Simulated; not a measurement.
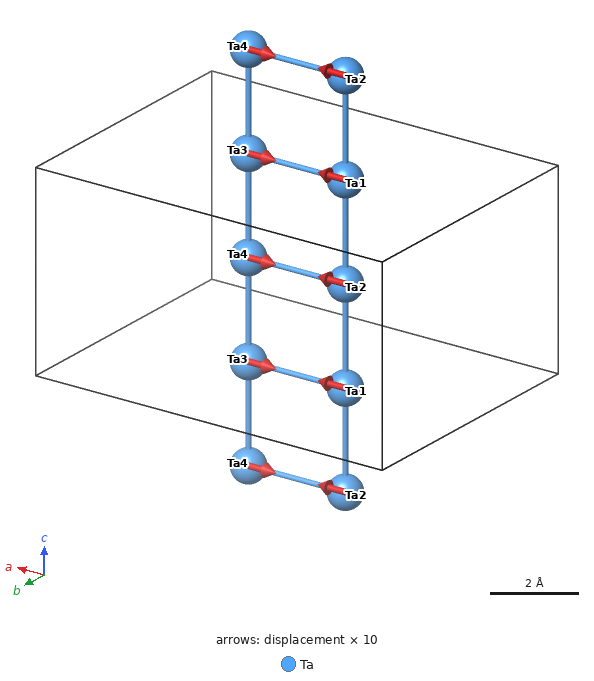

A relaxation of a wire of composition Ta. The starting structure is drawn; red arrows show the displacements (the part carried along by the change of the cell is left out), 10 times their true length.

Style: ball-and-stick. Shown: the cell of the calculation, with the vacuum cut short, from a free direction.

Case: ladder chain of atoms.

Method: DFT PBE, scalar-relativistic, plane waves, PAW. (plane-wave cutoff 420 eV; k-point mesh 1 × 1 × 13; occupations gaussian; smearing width 0.05 eV; collinear spin; cell relaxed at fixed a, b, alpha, beta, gamma; force threshold 0.01 eV/Å; at most 45 steps)

**What did the optimiser do to the structure, and how much energy did it gain?**

After 5 accepted moves (7 points after the start) the energy has fallen by 0.176 eV per cell of the calculation. The largest force component goes from 0.96 to 0.00048 eV/Å. The line search rejected the trial step at point 1 of the run, counted from 0. The SCF was repeated once at an unchanged geometry on a basis and grid sized afresh for the cell, which shifted the energy by 0.1 meV per cell of the calculation at most. The largest moves relative to the structure's centre, 0.078 Å, are those of Ta1, Ta2, Ta3 and Ta4. Along the periodic axis the drawn cell goes c 5.173 → 5.144 Å (−0.6 %). Near-neighbour distances that change, for instance: Ta1–Ta3 2.716 → 2.559 Å, Ta1–Ta2 2.587 → 2.572 Å. The program noted that the starting moments weren't kept.

Limits of the set-up: the k-point mesh may be coarse for a cell with partly filled bands.

Time and hardware: the PBE cell relaxation behind this (4 atoms in its input) took 1.8 min of wall time on 2 threads of AMD EPYC 7R43 (Zen 3), with a peak memory of 0.91 GiB. Launch command: `dft run input.yaml --threads 2 --pin off --max-ram 5120MiB --backend cpu --events-out ev --progress --plain --runs-dir out`. The host was shared, so the time is rough. The program was a development build.
